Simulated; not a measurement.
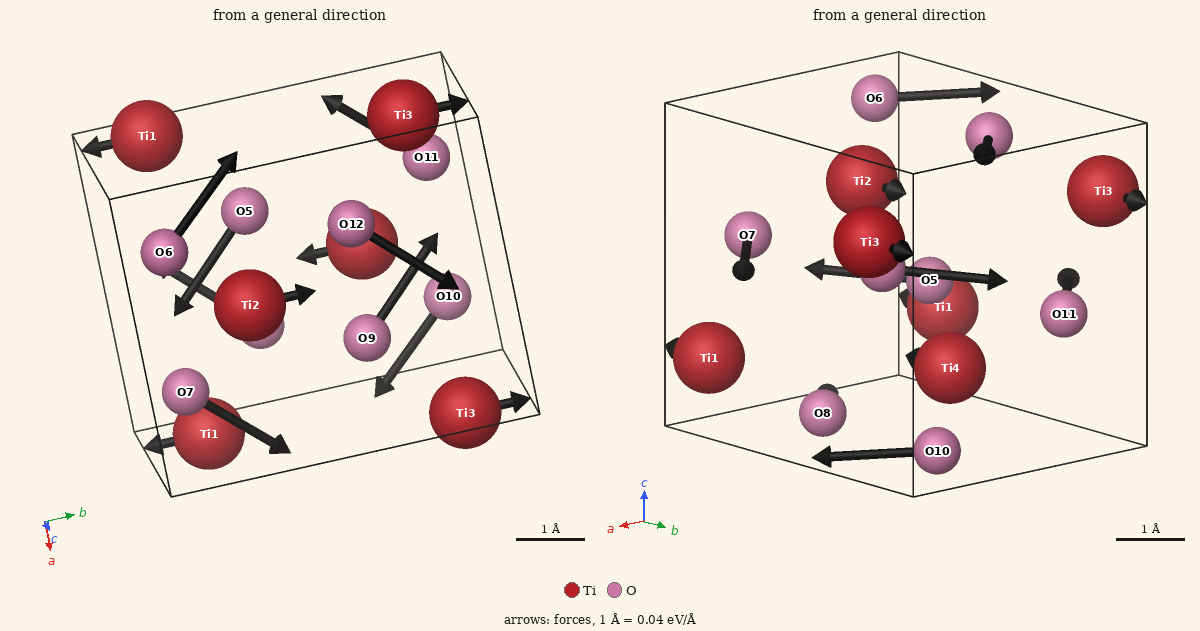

Spheres-only drawing of the structure, looking from two general directions. Lines trace the edges of the simulation cell. The arrows are the computed forces on the atoms.

System: TiO2. The calculation used DFT PBEsol, scalar-relativistic, plane waves, PAW, with plane waves up to 420 eV, k-point mesh 6×4×6, Gaussian smearing of 0.02 eV, no spin polarisation.

> Is the structure at rest?

No. The atoms still feel forces of up to about 0.062 eV/Å, above a usual threshold of 0.01 to 0.03 eV/Å.

Provenance: a structure as deposited in the Crystallography Open Database. Earlier steps of the study may have refined or changed the cell and positions. The program was used for an electronic-structure calculation on it.

Timing: the PBEsol single point behind this (12 atoms in its input) took 1.7 min of wall time on 2 threads of Intel Xeon at 2.5 GHz (Skylake/Cascade Lake), with a peak memory of 0.95 GiB. The host was shared, so the time is rough. The program was a development build.
